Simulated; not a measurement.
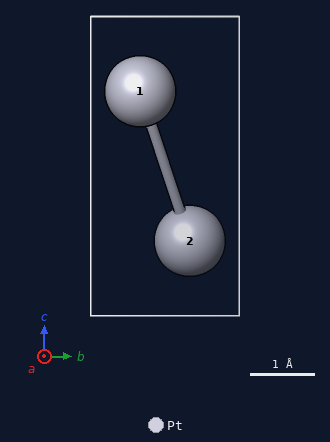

Figure 1. The structure as given in the input (ball-and-stick view of the cell of the calculation, along the a axis; atoms are numbered from 1 in the order of the input). Near neighbours in the crystal (not all of them lie inside the picture): Pt has 12 Pt at 2.71 to 2.83 Å.

# Geometry relaxation, with input and output: Pt

Pt (P6₃/mmc, 2 atoms in the cell), computed with DFT r2SCAN, scalar-relativistic, plane waves, PAW, no spin polarisation.

The structure derives from a Materials Project entry. It belongs to a series of runs on one base structure; here: volume × 0.97, shape and atoms relaxed. Figures and captions count atoms from 1; the log counts them from 0 in places.

Output:
```
Engine: dft, aarch64-unknown-linux-gnu
Pseudopotentials: kind: paw
Pseudopotential: Pt, paw, valence charge 18, recommended cutoff 500 eV (meta_gga), Pt.paw
Functional definition: r2SCAN
  parameter k0 = 0.174
  parameter k1 = 0.065
  parameter a1 = 4.9479
  exchange = r2scan_x(k0 = k0, k1 = k1, a1 = a1)
  correlation = r2scan_c
Crystal: 2 atoms, lattice volume = 29.900 Å³
Basis set: ecut = 500 eV, 749 PW (Γ), exchange–correlation on 80×80×144 points (64 copies of the dense FFT grid, shifted against one another)
Bands: 22, of which v1, the nominal top of the filled ones, is band 18 counted from 1 (17 counted from 0)
Symmetry: 24 space group operations
Space group: P63/mmc (ITA 194), of the structure as read, at distance tolerance 3.1e-5 Å
k-points: 222 of 3240
Non-local potential: Pt, projectors of the file, l = 0: 3, l = 1: 2, l = 2: 2, l = 3: 1
PAW form: soft (Blöchl's): semilocal exchange-correlation on the pseudo side does not see the compensation charge
PAW frozen core: Pt, regenerated for the run's functional (the file was generated under x = pbe(κ = 0.804, μ = 0.2195149727645171), c = pbe(β = 0.06672455060314922))
PAW one-centre angular grid: Pt, 590 points (default); XC on 160 Gauss nodes
Initial density: superposition of atomic densities (neutral atoms: chi_scale 0, normalization atom), corrected by the library's trained network
Initial wavefunctions: pseudopotential atomic-orbital guess
Functional: x = r2scan, c = r2scan; τ floored in thin density (d = 2e-4 eV/Å³)
SCF iter   1: F=—  HF=-25073.426815 eV  |F-HF|=—  |Δ(HF+E_count)|=         —  Δρ=1.59e-2  dr2=4.68e-2  dr2_τ=2.50e-2  ethr=1.77e-3  ⟨swp⟩=5.3  Hψ=20126  notcnv=0
preconditioner: auto → Kerker (q_TF=auto, 2.814 Å⁻¹)  [metal: Δε(μ)=0.006 eV  Ē_g=10.045 eV  σ=0.100 eV  W_gap=0.03  n_scr=10 (ndim 8)  ℏωp=30.4 eV  f_vac=0.000  D(μ)=3.04/eV (n_scr^D=36)]
SCF iter   2: F=—  HF=-25073.434813 eV  |F-HF|=—  |Δ(HF+E_count)|=   8.00e-3  Δρ=7.95e-3  dr2=9.65e-3  dr2_τ=1.29e-3  ethr=1.30e-4  ⟨swp⟩=2.3  Hψ=9001  notcnv=0
SCF iter   3: F=—  HF=-25073.435148 eV  |F-HF|=—  |Δ(HF+E_count)|=   3.35e-4  Δρ=1.64e-3  dr2=3.61e-4  dr2_τ=2.41e-5  ethr=2.68e-5  ⟨swp⟩=2.0  Hψ=7082  notcnv=0
SCF iter   4: F=—  HF=-25073.435348 eV  |F-HF|=—  |Δ(HF+E_count)|=   2.01e-4  Δρ=3.02e-4  dr2=1.47e-5  dr2_τ=1.96e-6  ethr=1.00e-6  ⟨swp⟩=2.0  Hψ=7078  notcnv=0
SCF iter   5: F=—  HF=-25073.435366 eV  |F-HF|=—  |Δ(HF+E_count)|=   1.80e-5  Δρ=9.78e-5  dr2=2.28e-6  dr2_τ=1.52e-7  ethr=4.08e-8  ⟨swp⟩=2.5  Hψ=8959  notcnv=0
SCF iter   6: F=-25073.435370 eV  HF=-25073.435370 eV  |F-HF|=1.06e-7  |Δ(HF+E_count)|=   3.67e-6  Δρ=2.25e-5  dr2=9.36e-8  dr2_τ=3.61e-8  ethr=2.78e-10  ⟨swp⟩=6.6  Hψ=33145  notcnv=0
SCF 1 converged in 6 iterations: F = -25073.435370 eV  dr2 = 9.36e-8
  greatest PAW one-centre occupation: 1.000 electrons in one spin orbital (limit 2), on the Pt atom at site 1 (counted from 0), in its partial waves of l = 0
relax step   1: F+E_penalty+E_count = -25073.43537021 eV  Δ(F+E_penalty+E_count) = +0.000e0 eV  max|allowed force component| = 1.064e-16 eV/Å  Δτ_max = 0.0000 Å  P = +8.819 GPa  Ω = 29.900 Å³  fix = [volume]  reactions: volume +8.819 GPa  (6 SCF iters, dr2 threshold 1.00e-7 eV, accepted)
Initial density: handed on by an earlier stage of this run
Initial wavefunctions: those handed on with the density
iter 1 solved again at ethr=2.78e-7 eV; its pass at ethr=3.10e-3 eV (dr2=9.99e-5 eV) is discarded
SCF iter   1: F=—  HF=-25073.433660 eV  |F-HF|=—  |Δ(HF+E_count)|=         —  Δρ=1.16e-3  dr2=9.31e-5  dr2_τ=2.51e-3  ethr=2.78e-7  ⟨swp⟩=2.3  Hψ=28458  notcnv=0
preconditioner: auto → Kerker (q_TF=auto, 2.814 Å⁻¹)  [metal: Δε(μ)=0.005 eV  Ē_g=10.026 eV  σ=0.100 eV  W_gap=0.03  n_scr=10 (ndim 8)  ℏωp=30.4 eV  f_vac=0.000  D(μ)=3.17/eV (n_scr^D=36)]
SCF iter   2: F=—  HF=-25073.435753 eV  |F-HF|=—  |Δ(HF+E_count)|=   2.09e-3  Δρ=6.19e-4  dr2=3.75e-5  dr2_τ=2.77e-6  ethr=2.59e-7  ⟨swp⟩=2.0  Hψ=8940  notcnv=0
SCF iter   3: F=—  HF=-25073.435755 eV  |F-HF|=—  |Δ(HF+E_count)|=   2.21e-6  Δρ=1.79e-4  dr2=2.60e-6  dr2_τ=9.41e-7  ethr=1.04e-7  ⟨swp⟩=2.8  Hψ=7974  notcnv=0
SCF iter   4: F=-25073.435757 eV  HF=-25073.435757 eV  |F-HF|=1.15e-7  |Δ(HF+E_count)|=   1.77e-6  Δρ=3.32e-5  dr2=1.16e-7  dr2_τ=1.40e-8  ethr=5.56e-10  ⟨swp⟩=6.5  Hψ=32089  notcnv=0
SCF 2 converged in 4 iterations: F = -25073.435757 eV  dr2 = 1.16e-7
relax step   2: F+E_penalty+E_count = -25073.43575721 eV  Δ(F+E_penalty+E_count) = -3.870e-4 eV  max|allowed force component| = 1.295e-16 eV/Å  Δτ_max = 0.0000 Å  P = +8.617 GPa  Ω = 29.900 Å³  energy of the carried Pulay correction = -3.991e-6 eV  fix = [volume]  reactions: volume +8.617 GPa  (4 SCF iters, dr2 threshold 2.00e-7 eV, accepted)
iter 1 solved again at ethr=2.85e-8 eV; its pass at ethr=3.10e-3 eV (dr2=1.03e-5 eV) is discarded
SCF iter   1: F=—  HF=-25073.435680 eV  |F-HF|=—  |Δ(HF+E_count)|=         —  Δρ=2.77e-4  dr2=5.14e-6  dr2_τ=1.48e-4  ethr=2.85e-8  ⟨swp⟩=3.0  Hψ=25607  notcnv=0
preconditioner: auto → Kerker (q_TF=auto, 2.814 Å⁻¹)  [metal: Δε(μ)=0.003 eV  Ē_g=10.023 eV  σ=0.100 eV  W_gap=0.01  n_scr=10 (ndim 8)  ℏωp=30.4 eV  f_vac=0.000  D(μ)=3.13/eV (n_scr^D=36)]
SCF iter   2: F=—  HF=-25073.435804 eV  |F-HF|=—  |Δ(HF+E_count)|=   1.24e-4  Δρ=1.45e-4  dr2=2.17e-6  dr2_τ=1.53e-7  ethr=1.43e-8  ⟨swp⟩=2.0  Hψ=8944  notcnv=0
SCF iter   3: F=-25073.435804 eV  HF=-25073.435804 eV  |F-HF|=2.20e-8  |Δ(HF+E_count)|=   1.72e-7  Δρ=4.39e-5  dr2=1.76e-7  dr2_τ=4.49e-8  ethr=5.56e-10  ⟨swp⟩=6.5  Hψ=33066  notcnv=0
SCF 3 converged in 3 iterations: F = -25073.435804 eV  dr2 = 1.76e-7
relax step   3: F+E_penalty+E_count = -25073.43580403 eV  Δ(F+E_penalty+E_count) = -4.682e-5 eV  max|allowed force component| = 9.252e-17 eV/Å  Δτ_max = 0.0000 Å  P = +8.663 GPa  Ω = 29.900 Å³  energy of the carried Pulay correction = -3.020e-6 eV  fix = [volume]  reactions: volume +8.663 GPa  (3 SCF iters, dr2 threshold 2.00e-7 eV, accepted)
Initial wavefunctions: pseudopotential atomic-orbital guess (no wavefunctions were taken with the density)
iter 1 solved again at ethr=1.24e-8 eV; its pass at ethr=3.10e-3 eV (dr2=4.47e-6 eV) is discarded
SCF iter   1: F=—  HF=-25073.435753 eV  |F-HF|=—  |Δ(HF+E_count)|=         —  Δρ=1.89e-4  dr2=3.49e-7  dr2_τ=1.30e-7  ethr=1.24e-8  ⟨swp⟩=3.9  Hψ=35222  notcnv=0
preconditioner: auto → Kerker (q_TF=auto, 2.814 Å⁻¹)  [metal: Δε(μ)=0.004 eV  Ē_g=10.022 eV  σ=0.100 eV  W_gap=0.02  n_scr=10 (ndim 8)  ℏωp=30.4 eV  f_vac=0.000  D(μ)=3.14/eV (n_scr^D=36)]
SCF iter   2: F=—  HF=-25073.435794 eV  |F-HF|=—  |Δ(HF+E_count)|=   4.03e-5  Δρ=9.65e-5  dr2=1.04e-7  dr2_τ=9.52e-7  ethr=9.70e-10  ⟨swp⟩=2.0  Hψ=6304  notcnv=0
SCF iter   3: F=—  HF=-25073.435809 eV  |F-HF|=—  |Δ(HF+E_count)|=   1.49e-5  Δρ=3.80e-6  dr2=7.79e-10  dr2_τ=9.20e-10  ethr=2.88e-10  ⟨swp⟩=2.0  Hψ=7066  notcnv=0
SCF iter   4: F=-25073.435809 eV  HF=-25073.435809 eV  |F-HF|=1.24e-10  |Δ(HF+E_count)|=   1.09e-8  Δρ=5.96e-7  dr2=6.43e-11  dr2_τ=2.23e-11  ethr=1.00e-12  ⟨swp⟩=6.5  Hψ=25676  notcnv=0
SCF 4 converged in 4 iterations: F = -25073.435809 eV  dr2 = 6.43e-11
relax step   4: F+E_penalty+E_count = -25073.43580859 eV  Δ(F+E_penalty+E_count) = -4.556e-6 eV  max|allowed force component| = 9.252e-17 eV/Å  Δτ_max = 0.0000 Å  P = +8.663 GPa  Ω = 29.900 Å³  fix = [volume]  reactions: volume +8.663 GPa  stress off target by 1.61e-3 GPa on what of the cell is left free  SCF on the basis re-selected at this cell (its energy is not comparable with the rows above)  (4 SCF iters)
```

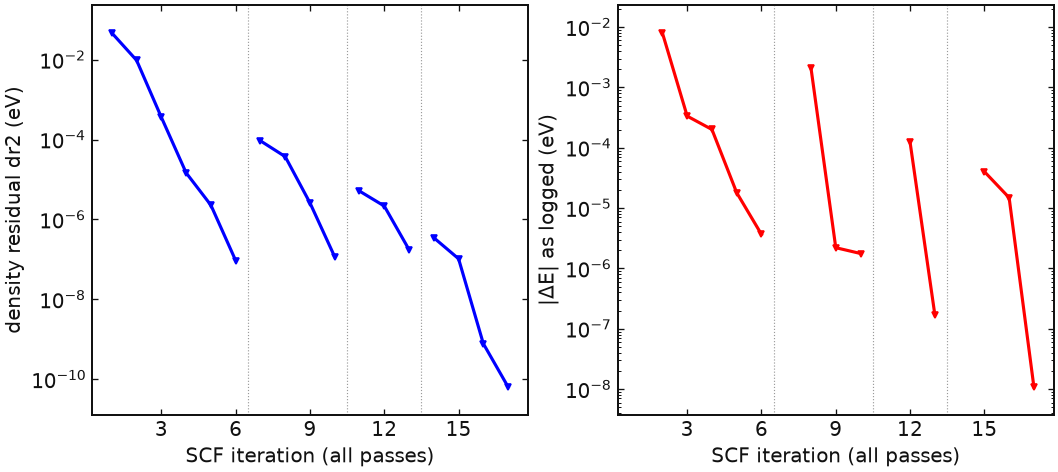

Figure 2. Convergence of the self-consistent field: density residual dr2 and size of the energy change against the SCF iteration. The dotted lines part the SCF passes of the relaxation: geometry steps, rejected trials and re-solves on a re-selected basis. The passes take 6, 4, 3 and 4 iterations.

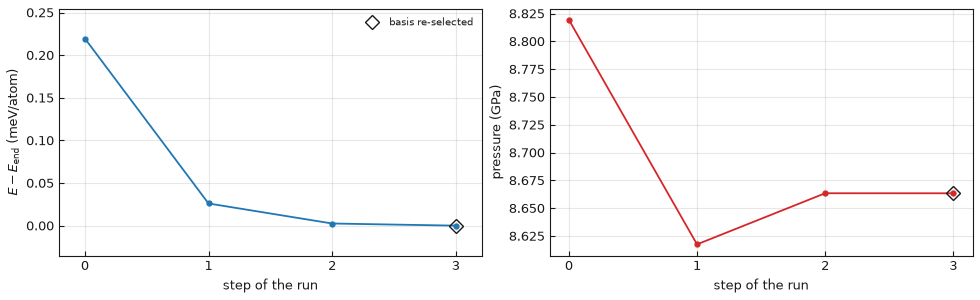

Figure 3. Progress of the relaxation, step by step (the first geometry is step 0 here and step 1 in the log). After 2 geometry steps the energy has fallen by 0.2 meV per atom. All forces vanish by symmetry, so only the cell relaxes. The pressure goes from 8.82 to 8.66 GPa. The atoms keep their places relative to the cell (all moves are under 0.005 Å). Distances before and after: Pt1–Pt2 2.829 → 2.824 Å, Pt1–Pt1 2.705 → 2.710 Å. The space group stays P6_3/mmc (No. 194). A last SCF at the same geometry on a re-selected plane-wave basis shifts the energy by next to nothing (0.0 meV per atom). (Atoms are counted from 1 in the order of the input.)

```
basis re-selected at this cell: Δ(F+E_penalty+E_count) = -4.556e-6 eV, ΔP = -0.000 GPa vs the last step (what re-selecting the basis moved, of the pressure what is left beyond the Pulay correction that the steps carried, after the strain that the cell walked since its last selection, with what the two solves' SCF thresholds leave and, on support functions, any second-order correction that the steps lacked; it is no measure of the basis error at this ecutwfc). This SCF's stress stands 1.61e-3 GPa from its target on what of the cell is left free (relax.cell.stress_tol is 1.00e-1 GPa) and its largest allowed force component is 9.25e-17 eV/Å (relax.f_tol is 1.00e-2 eV/Å): within both
SCF converged after 4 iterations
Free energy (F): -25073.435809 eV
Harris-Foulkes:  -25073.435809 eV  (|F-HF|=1.24e-10)
Internal energy: -25073.420126 eV  (E = F + TS)
E sigma→0 (E₀):  -25073.427967 eV
Entropy (-TS):   -0.015683 eV (-7.841 meV/atom)
Fermi energy:    23.368969 eV
--- Per-component energies (eV) ---
  E_band       = -285.728773
  E_kinetic    = 1278.145961
  E_local      = -2915.134952  (includes V_loc(G=0)·N_el)
  E_nonlocal   = 404.227543
  E_hartree    = 1088.031216
  E_xc         = -501.217646
  E_vxc        = -676.478053  (∫ρ·V_xc dr)
  E_paw        = -18960.032618  (= ΣΔE_a)
  E_vpaw       = -595.731986  (= ΣTr[D̂ρ^β])
  E_aug_tail   = 0.000280  (compensation charges beyond the density's cutoff)
  E_vtau       = 43.180225  (kinetic-family band-sum trace: ∫τ·v_τ [+ j·A + Jᵃ·Aᵃ] dr)
  E_ewald      = -5466.976922
  E_core_change = -0.462989  (= ΣΔE_core)
  E_smearing   = -0.015683  (= −TS)
  E_closure    = 0.000000  (closes the sum)
  Σ components = -25073.435809   (vs F -25073.435809, Δ=0.00e0)
--- Forces (eV/Å), atoms counted from 1 ---
  atom   1  Pt     0.00000000     0.00000000     0.00000000
  atom   2  Pt    -0.00000000    -0.00000000     0.00000000
  max |Σ_I F_I| component: 1.85e-17 eV/Å
--- Stress (GPa, compression-positive) ---
        8.662572       0.000000       0.000000
        0.000000       8.662572       0.000000
        0.000000       0.000000       8.664984
  P = ⅓ Tr σ = 8.6634 GPa (86.634 kbar)
--- Band table (eV; the first three rows and the last of 222) ---
  k-point 0: bands = ["-77.1750", "-77.1460", "-30.9223", "-30.6220", "-30.6220", "-30.5692", "-30.5692", "-30.4831", "12.8296", "15.5309", "18.9438", "19.5058", "19.5058", "19.9177", "19.9177", "21.2751", "21.2751", "22.6160", "23.0726", "23.0726", "28.7212", "39.2153"]
  k-point 1: bands = ["-77.1743", "-77.1467", "-30.9118", "-30.6207", "-30.6207", "-30.5705", "-30.5705", "-30.4941", "12.9238", "15.5241", "18.9198", "19.4900", "19.4900", "19.8890", "19.8890", "21.3481", "21.3481", "22.1673", "23.0538", "23.0538", "29.3323", "38.8431"]
  k-point 2: bands = ["-77.1722", "-77.1488", "-30.8813", "-30.6170", "-30.6170", "-30.5742", "-30.5742", "-30.5260", "13.1983", "15.4880", "18.8594", "19.4581", "19.4581", "19.8111", "19.8111", "21.1993", "21.5461", "21.5461", "22.9906", "22.9906", "30.7936", "38.4028"]
  k-point 221: bands = ["-77.1206", "-77.1206", "-30.9843", "-30.9843", "-30.9459", "-30.9459", "-30.5921", "-30.5921", "17.6404", "17.6404", "18.3484", "18.3484", "19.2803", "19.2803", "20.6248", "20.6248", "23.1901", "23.1901", "30.5995", "30.5995", "30.7409", "30.7409"]
--- Relaxed structure (3 steps of the walk, 3 accepted, 1 SCFs on fresh bases) ---
  F+E_penalty+E_count = -25073.43580859 eV   max|allowed force component| = 9.252e-17 eV/Å   (the final SCF, on the basis selected at the relaxed cell)
  cell:  # Å, volume = 29.8997 Å³
    - [2.710057682538455, -2.8917560258775372e-11, 0.0]
    - [-1.3550288412441842, 2.3469787988139443, 0.0]
    - [0.0, 0.0, 4.700881209963706]
  atoms:
    - { symbol: Pt, position: [0.6666666666666665, 0.3333333333333333, 0.7499999999999999] }
    - { symbol: Pt, position: [0.3333333333333333, 0.6666666666666666, 0.25] }
```

Trajectory as extended XYZ (Å, eV, eV/Å), 4 frames, from step=1 to step=4:
```
2
Lattice="2.7054 0.0000 0.0000 -1.3527 2.3429 0.0000 0.0000 0.0000 4.7172" Properties=species:S:1:pos:R:3:forces:R:3 step=1 energy=-25073.43537 pressure_GPa=8.82
Pt    1.3527    0.7810    3.5379    0.0000   0.0000   0.0000
Pt    0.0000    1.5619    1.1793    0.0000   0.0000   0.0000
2
Lattice="2.7116 0.0000 0.0000 -1.3558 2.3483 0.0000 0.0000 0.0000 4.6956" Properties=species:S:1:pos:R:3:forces:R:3 step=2 energy=-25073.43576 pressure_GPa=8.62
Pt    1.3558    0.7828    3.5217    0.0000   0.0000   0.0000
Pt    0.0000    1.5655    1.1739    0.0000   0.0000   0.0000
2
Lattice="2.7101 0.0000 0.0000 -1.3550 2.3470 0.0000 0.0000 0.0000 4.7009" Properties=species:S:1:pos:R:3:forces:R:3 step=3 energy=-25073.43580 pressure_GPa=8.66
Pt    1.3550    0.7823    3.5257    0.0000   0.0000   0.0000
Pt    0.0000    1.5647    1.1752    0.0000   0.0000   0.0000
2
Lattice="2.7101 0.0000 0.0000 -1.3550 2.3470 0.0000 0.0000 0.0000 4.7009" Properties=species:S:1:pos:R:3:forces:R:3 step=4 energy=-25073.43581 pressure_GPa=8.66
Pt    1.3550    0.7823    3.5257    0.0000   0.0000   0.0000
Pt    0.0000    1.5647    1.1752    0.0000   0.0000   0.0000
```

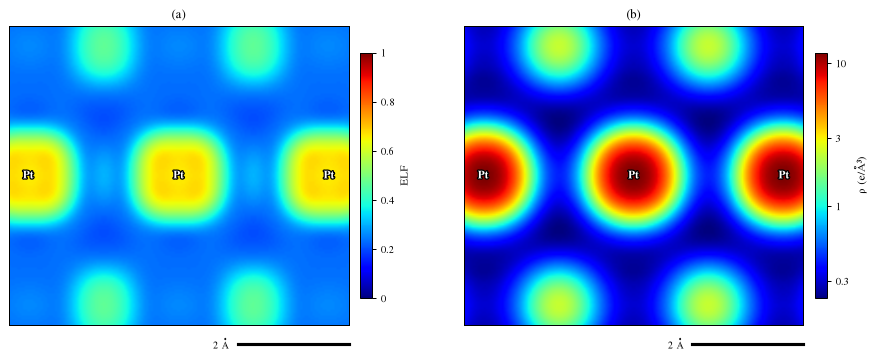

Figure 4. (a) ELF; (b) valence pseudo-density on the (100) plane of the conventional cell. The section cuts through Pt sites. Pt–Pt (2.71 Å): the density is about 0.42 e/Å³ at the midpoint; the ELF is about 0.30 at the midpoint (no localised pair between them). Away from the nuclei the density in this plane falls to 0.23 e/Å³ at its lowest. The strong features right at Pt lie inside the PAW spheres (semicore, d or f shells) and say nothing about bonding. The fields are those of the smooth PAW valence density.

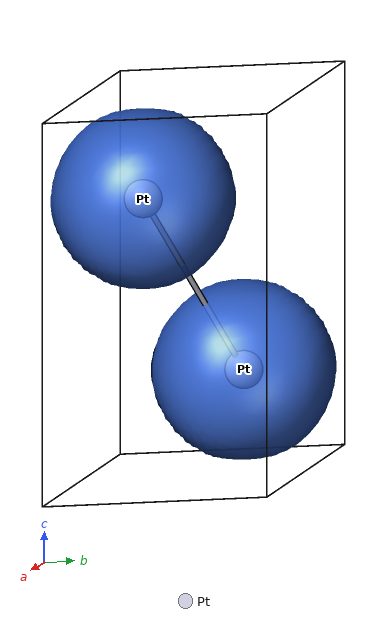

Figure 5. Isosurface of the valence charge density (pseudo) at 0.6 e/Å³ (blue), seen slightly off an axis. Sticks mark near contacts. The outline is the cell set on symmetry axes. At this value the density breaks into separate islands; it holds about 80 % of the electrons treated as valence (semicore included). It is pinched off along the Pt–Pt (2.71 Å) and Pt–Pt (2.82 Å) contacts. On the grid the lowest density along these lines, outside the cores, is 0.42 e/Å³ (Pt–Pt, 2.71 Å) and 0.34 e/Å³ (Pt–Pt, 2.82 Å).

This output came from the following input.

The input:
```yaml
crystal:
  lattice:
    - [2.7053616745, 0.0, 0.0]
    - [-1.3526808372, 2.3429119365, 0.0]
    - [0.0, 0.0, 4.7172150966]
  atoms:
    - { symbol: Pt, position: [0.6666666667, 0.3333333333, 0.75] }
    - { symbol: Pt, position: [0.3333333333, 0.6666666667, 0.25] }
basis:
  ecutwfc: 500
kpoints:
  mp_grid: { grid: [18, 18, 10] }
hamiltonian:
  xc: r2scan
scf:
  occupations: { method: gaussian, width: 0.1 }
output:
  forces: true
  stress: true
  eigenvalues: true
  write_density: true
  write_potential: true
  elf: true
  volumetric_format: npy
relax:
  adjacent_minimum: "off"
  f_tol: 0.01
  max_steps: 30
  cell: { stress_tol: 0.1, fix: [volume] }
```

Run as:
```bash
dft run input.yaml --threads 1 --pin off --max-ram 2560MiB --backend cpu --events-out ev --progress --plain --runs-dir out
```

Summary:

```tsv
quantity	value
outcome	converged
space group (tolerance 0.01 Å)	P6₃/mmc (194)
electrons treated	36
free energy	−25073.4358 eV
Fermi energy	23.369 eV
gap on the k-point mesh	none (metallic)
pressure	8.66 GPa
final volume	29.90 Å³
largest force (length of the vector) at the end	under 0.001 eV/Å
final cell	a = 2.710 Å, b = 2.710 Å, c = 4.701 Å, α = 90.00°, β = 90.00°, γ = 120.00°
hardware	1 thread of Arm Neoverse V2, 24 GiB of memory available, shared host
wall time	55 s
peak memory	0.49 GiB
```

Notes:

Spin–orbit coupling is left out, which matters for Pt. The cell is under a pressure of 8.7 GPa at this level, so it is not at its volume of zero pressure.
